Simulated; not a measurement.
The compound is SrAlSiH (space group P3m1, No. 156), taken as the input geometry of an electronic-structure calculation (not necessarily at equilibrium).

```cif
data_structure
_symmetry_space_group_name_H-M 'P3m1'
_symmetry_Int_Tables_number 156
_cell_length_a 4.2294
_cell_length_b 4.2294
_cell_length_c 4.9648
_cell_angle_alpha 90.000
_cell_angle_beta 90.000
_cell_angle_gamma 120.000
_cell_volume 76.91
loop_
_atom_site_label
_atom_site_type_symbol
_atom_site_symmetry_multiplicity
_atom_site_Wyckoff_symbol
_atom_site_fract_x
_atom_site_fract_y
_atom_site_fract_z
_atom_site_occupancy
Sr1 Sr 1 a 0.00000 0.00000 0.00018 1
Al1 Al 1 c 0.66667 0.33333 0.46043 1
Si1 Si 1 b 0.33333 0.66667 0.55473 1
H1 H 1 c 0.66667 0.33333 0.10765 1
```

Bonds are taken as Al–H below 2 Å and Al–Si below 2.8 Å; Sr is left out of the net, as the electropositive filling of the structure; no other contact counts. Atoms with one bond or none are removed and atoms with two bonds are replaced by edges, until no such atom is left.

Derive the underlying net.

The result is a uninodal 3-connected, two-periodic (layers) net: Al and Si are 3-connected nodes. H drops out. It is the hcb net, known from graphene. The layers lie parallel to (001).

| node | links | point symbol | coordination sequence |
| --- | --- | --- | --- |
| Al and Si | 3 | 6^3 | 3 6 9 12 15 18 21 24 |

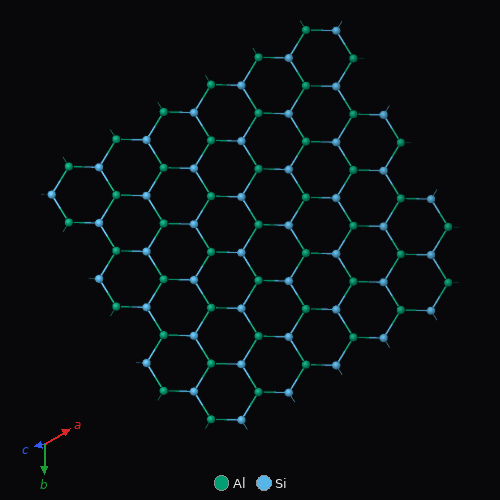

Nodes are coloured by element. One layer is drawn. Short stubs are edges that leave the cut-out.

The LDA single point behind this (4 atoms in its input) took 9.2 s (wall time) on one thread (processor not recorded). The program was a development build.
